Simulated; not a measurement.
**Ta4C3: density, localisation and related maps**

Input file:

```
crystal:
  lattice:
    - [0.0, -4.4026022057, 0.0]
    - [0.0, 0.0, -4.4026022057]
    - [9.5552044115, 0.0, 0.0]
  atoms:
    - { symbol: Ta, position: [0.5, 0.5, 0.8063201506] }
    - { symbol: Ta, position: [0.5, 0.5, 0.3455657788] }
    - { symbol: Ta, position: [1.0, 0.5, 0.1151885929] }
    - { symbol: Ta, position: [1.0, 0.5, 0.5759429647] }
    - { symbol: Ta, position: [0.5, 1.0, 0.1151885929] }
    - { symbol: Ta, position: [0.5, 1.0, 0.5759429647] }
    - { symbol: Ta, position: [0.0, 0.0, 0.3455657788] }
    - { symbol: Ta, position: [0.0, 0.0, 0.8063201506] }
    - { symbol: C, position: [0.0, 1.0, 0.1151885929] }
    - { symbol: C, position: [0.0, 1.0, 0.5759429647] }
    - { symbol: C, position: [0.5, 1.0, 0.8063201506] }
    - { symbol: C, position: [0.5, 1.0, 0.3455657788] }
    - { symbol: C, position: [0.0, 0.5, 0.8063201506] }
    - { symbol: C, position: [0.0, 0.5, 0.3455657788] }
basis:
  ecutwfc: 420
kpoints:
  mp_grid: { grid: [9, 9, 5] }
hamiltonian:
  xc: pbesol
scf:
  occupations: { method: gaussian, width: 0.15 }
output:
  forces: true
  stress: true
  eigenvalues: true
  write_density: true
  write_potential: true
  elf: true
  volumetric_format: npy
```

Command:

```sh
dft run input.yaml --threads 2 --pin off --max-ram 5120MiB --backend cpu --events-out ev --progress --plain --runs-dir out
```

Below, planes, directions and counts refer to the conventional cell (a = 4.40 Å, b = 4.40 Å, c = 9.56 Å, α = 90.00°, β = 90.00°, γ = 90.00°).

Space group P4mm; a cell that goes back to a database of computed crystals (as listed there, or changed since), not necessarily the ambient phase; not relaxed (largest force 1.7 eV/Å); computed pressure about −10 GPa in this cell.

Level of theory: DFT PBEsol, scalar-relativistic, plane waves, PAW.

In a PAW calculation such maps are meaningful between the atoms, not at the nuclei.

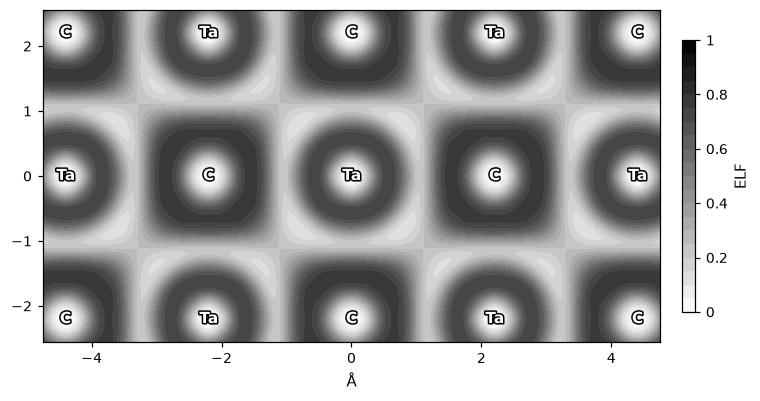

Figure 1. Electron localisation function on the (001) plane of the conventional cell.

### Read the bonding off the picture.

Atoms in the plane: Ta and C.
Ta–C (2.20 Å): the ELF peaks at about 0.75 in the valence shell of C, 0.7 Å from its nucleus, and is about 0.25 at the midpoint.
Ta–Ta (3.11 Å): the ELF is about 0.25 at the midpoint: no shared electron pair shows on this line.
The features right at Ta lie inside the PAW spheres, where the map follows smoothed inner orbitals and isn't to be read closely.

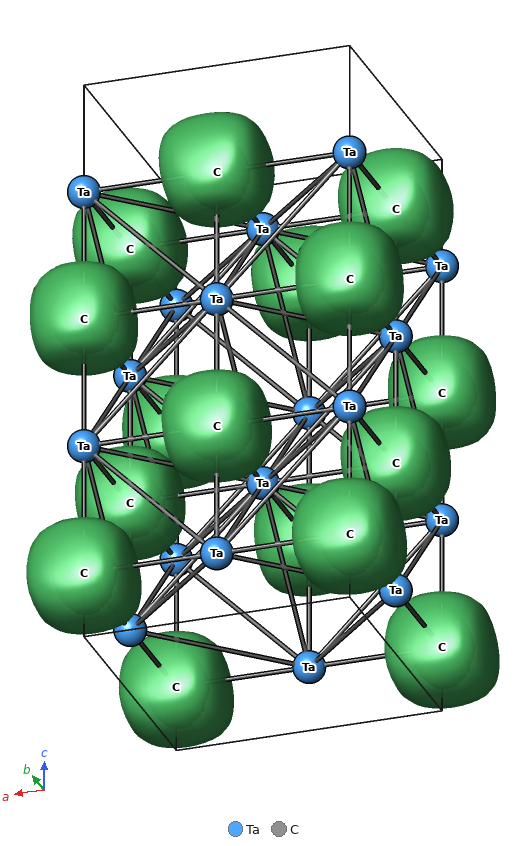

Figure 2. Isosurface of the electron localisation function at 0.7 (green), seen at an oblique angle. Core shells and regions of very low density are left out. Sticks mark near contacts.

### What do the ELF domains correspond to?

The surface consists of six regions wrapped around C (the valence shell of each), counted in one cell of 14 atoms. Regions shared between cells count once.

### Metal or insulator at this level of theory?

It is gapless in this calculation (a metal or semimetal).

Timing: the PBEsol single point behind this (14 atoms in its input) took 29 s (wall time) on 2 threads of Intel Xeon Platinum 8488C (Sapphire Rapids), with a peak memory of 0.77 GiB. The host was shared with other jobs. The program was a development build.
